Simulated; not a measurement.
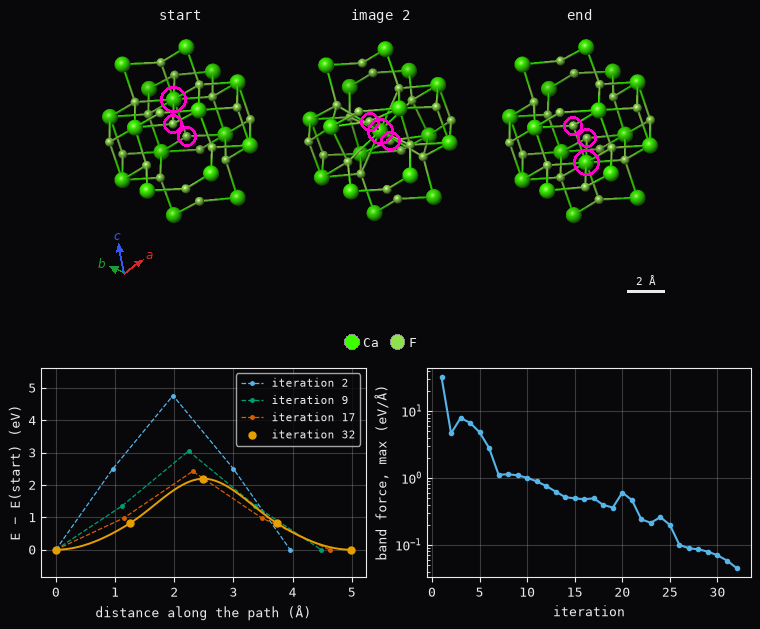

NEB run on CaF2 with a Ca vacancy (23 atoms in the cell). Images are numbered from 0 (start) to 4 (end). The plot follows the band through its iterations. The picture is a ball-and-stick view of the atoms within 4.9 Å of the middle of the path, seen slightly off an axis. The atoms that move most are ringed. Bonds to atoms that aren't drawn are left out.

Theory: DFT PBEsol, scalar-relativistic, plane waves, PAW. Set-up: plane-wave cutoff 420 eV; k-point mesh 2 × 2 × 2; Gaussian smearing 0.05 eV; 3 movable images; climbing image; force threshold 0.05 eV/Å; iteration limit 42; optimiser FIRE; largest step 1.0 Å.

**Judge this run.**

The run is converged, with reservations. The band converged in 32 iterations. The largest component of the band force went from 32 to 0.045 eV/Å. The climbing image converged on the top of the path. Its curvatures weren't checked. The step length is far from the usual. The first iteration put the highest image at 20.39 eV. The two ends have the same energy, and the highest point, image 2, lies 2.19 eV above the start.

Limits of the set-up: the k-point mesh may be coarse for a cell with partly filled bands; the periodic images lie only 7.4 Å apart, so the values are limited by the cell's size.

PAW datasets: the set soft_1.

The PBEsol path search behind this (23 atoms in its input) took 24 min of wall time on 2 threads of Arm Neoverse V1, with a peak memory of 1.2 GiB. Command: `dft run input.yaml --threads 2 --pin off --max-ram 5120MiB --backend cpu --events-out ev --progress --plain --runs-dir out`. The host was shared with other jobs. The program was a development build.
